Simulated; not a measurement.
Start from this file.

```xyz
8
Lattice="3.7862 0.0000 0.0000 0.0000 3.7862 0.0000 0.0000 0.0000 8.2969" Properties=species:S:1:pos:R:3 pbc="T T T"
Ti    0.0000    0.0000    4.1484
Ti    1.8931    1.8931    0.0000
Ti    1.8931    1.8931    4.1484
Al    0.0000    1.8931    2.0937
Al    0.0000    1.8931    6.2032
Al    1.8931    0.0000    2.0937
Al    1.8931    0.0000    6.2032
Al    0.0000    0.0000    0.0000
```

> What crystal do these data define?

Chemical formula Ti$_{3}$Al$_{5}$. The structure has P4/mmm (No. 123) symmetry and a primitive tetragonal lattice. Cell content: 3 Ti, 5 Al, that is 1 formula unit. Ti takes three kinds of site: 1b with eight Al and four Ti in a cuboctahedral arrangement (2.79 Å to Al, 2.68 Å to Ti); 1c with twelve Al in a cuboctahedral arrangement at 2.68 to 2.82 Å; 1d with eight Al and four Ti in a cuboctahedral arrangement (2.79 Å to Al, 2.68 Å to Ti). Al takes two kinds of site: 4i with six Ti and six Al in a cuboctahedral arrangement (2.79 to 2.82 Å to Ti, 2.68 to 2.82 Å to Al); 1a with eight Al and four Ti in a cuboctahedral arrangement (2.82 Å to Al, 2.68 Å to Ti). The bonds build a three-dimensional framework.

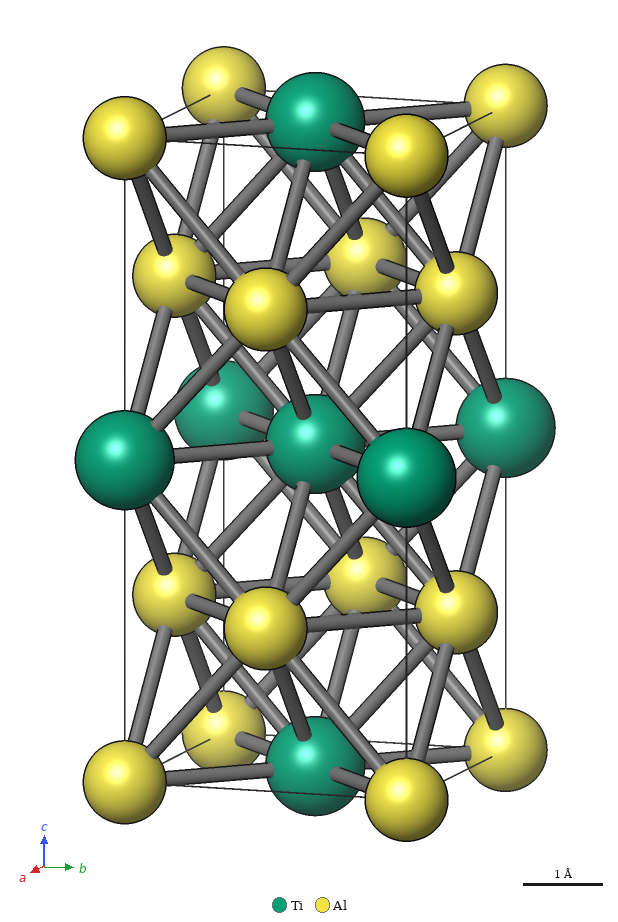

Structure drawing (ball-and-stick), viewed slightly off an axis. The wireframe shows the conventional unit cell. Colours: titanium teal, aluminium yellow.

It goes back to a structure listed in the Materials Project. The cell was then strained or its atoms displaced on purpose. An electronic-structure calculation with the program was run on it.

At this level of theory the run's own cell isn't at rest (compressed, at 7 GPa), so its distances can differ from those at equilibrium, the more so the softer the solid.

Timing: the PBEsol single point behind this (8 atoms in its input) took 8.9 s of wall time on 2 threads of Intel Xeon Platinum 8375C (Ice Lake), with a peak memory of 0.59 GiB. The command was `dft run input.yaml --threads 2 --pin off --max-ram 5120MiB --backend cpu --events-out ev --progress --plain --runs-dir out`. The host was shared, so the time is rough. The program was a development build.
